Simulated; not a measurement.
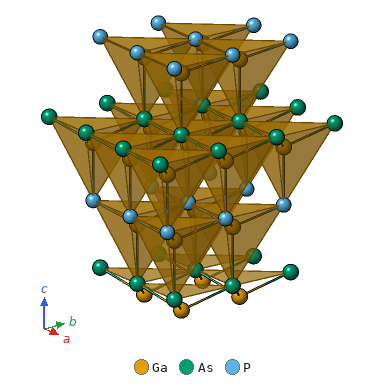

System: Ti on a slab of content Ga₂AsP. The picture shows the clean slab (repeated in the plane, vacuum cut away).

Starting cell:
```yaml
crystal:
  lattice:
    - [3.97630, 0.00000, 0.00000]
    - [-1.98820, 3.44360, 0.00000]
    - [0.00000, 0.00000, 27.60980]
  atoms:
    - { symbol: Ga, position: [0.33333, 0.66667, 0.30786] }
    - { symbol: As, position: [0.66667, 0.33333, 0.33925] }
    - { symbol: Ga, position: [0.66667, 0.33333, 0.42919] }
    - { symbol: P, position: [0.00000, 0.00000, 0.45678] }
    - { symbol: Ga, position: [0.00000, 0.00000, 0.54504] }
    - { symbol: As, position: [0.33333, 0.66667, 0.57526] }
    - { symbol: Ga, position: [0.33333, 0.66667, 0.66971] }
    - { symbol: P, position: [0.66667, 0.33333, 0.69131] }
```

One of the inputs:
```
crystal:
  lattice:
    - [3.9763283421, 0.0, 0.0]
    - [-1.988164171, 3.443601358, 0.0]
    - [0.0, 0.0, 29.6098093269]
  atoms:
    - { symbol: Ga, position: [0.3333333333, 0.6666666667, 0.2870670293] }
    - { symbol: As, position: [0.6666666667, 0.3333333333, 0.3163309979] }
    - { symbol: Ga, position: [0.6666666667, 0.3333333333, 0.4001992721] }
    - { symbol: P, position: [0.0, 0.0, 0.4259312711] }
    - { symbol: Ga, position: [0.0, 0.0, 0.5082297674] }
    - { symbol: As, position: [0.3333333333, 0.6666666667, 0.5364060661] }
    - { symbol: Ga, position: [0.3333333333, 0.6666666667, 0.6244755033] }
    - { symbol: P, position: [0.6666666667, 0.3333333333, 0.6446191892] }
    - { symbol: Ti, position: [0.6666666667, 0.3333333333, 0.7351297348], spin: 2.0 }
basis:
  ecutwfc: 420
kpoints:
  mp_grid: { grid: [9, 9, 1] }
hamiltonian:
  xc: pbe
scf:
  occupations: { method: gaussian, width: 0.05 }
output:
  forces: true
  eigenvalues: true
  populations: true
  write_density: true
  write_potential: true
  elf: true
  volumetric_format: npy
magnetization:
  spin_polarized: true
relax:
  adjacent_minimum: "off"
  f_tol: 0.03
  max_steps: 70
  constraints: [{ sites: [0, 1, 2, 3] }]
efield:
  axis: 3
  dipole_correction: true
  ramp_width: 0.04
```

Run as:
```bash
dft run input.yaml --threads 2 --pin off --max-ram 5120MiB --backend cpu --events-out ev --progress --plain --runs-dir out
```

How it was computed, with an electronic-structure code: adsorption at several starting sites on a slab cut from the named crystal, one adsorbate a surface cell, the lower planes held, the adsorption energy counts from the clean slab and the free, spin-polarised adsorbate, negative where bound, plane waves with PAW datasets, Γ-centred k mesh. Level: PBE, collinear spin.

crystal formula Ga2AsP; crystal space group number 160; Miller index h 0; Miller index k 0; Miller index l 1; top plane P; bottom plane Ga; planes 8; surface cell (1, 1); slab thickness as cut 10.61 Å; vacuum 17 Å; surface area 13.69 Å²; wave cutoff 420 eV; k mesh 9×9×1; occupations Gaussian; smearing width 0.05 eV; boundary dipole corrected; adsorbate Ti.

Sites are named by a rule of distances and placed in fractions of the cell vectors a and b; the slab's top layers relax too; key: 1 = top site at (0.67, 0.33); 2 = hollow site at (0.00, 0.00).

Describe the result: the adsorption energy of each starting site.

Among these starts the lowest is no. 2, at −4.913 eV; no. 1 is 1.273 eV higher. The height over highest slab atom, in Å, is 2.415 for no. 1 and 0.695 for no. 2. The dipole change, in e Å, is 0.194 for no. 1 and 0.222 for no. 2.

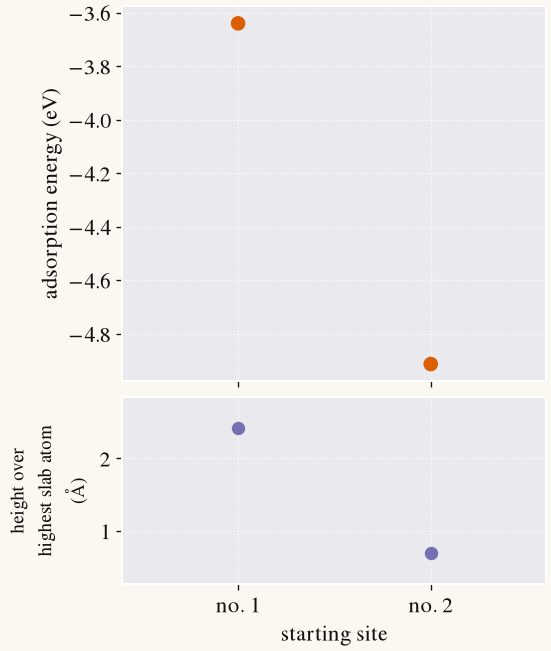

Limits of the calculation: xc potential rough in thin density.

Run times: 3 timed runs behind this (PBE relaxation; inputs of 8 to 9 atoms) took 2.8 to 11 min of wall time each, on 2 threads of Intel Xeon at 2.5 GHz (Skylake/Cascade Lake). The hosts were shared, so the times are rough. The program was a development build.
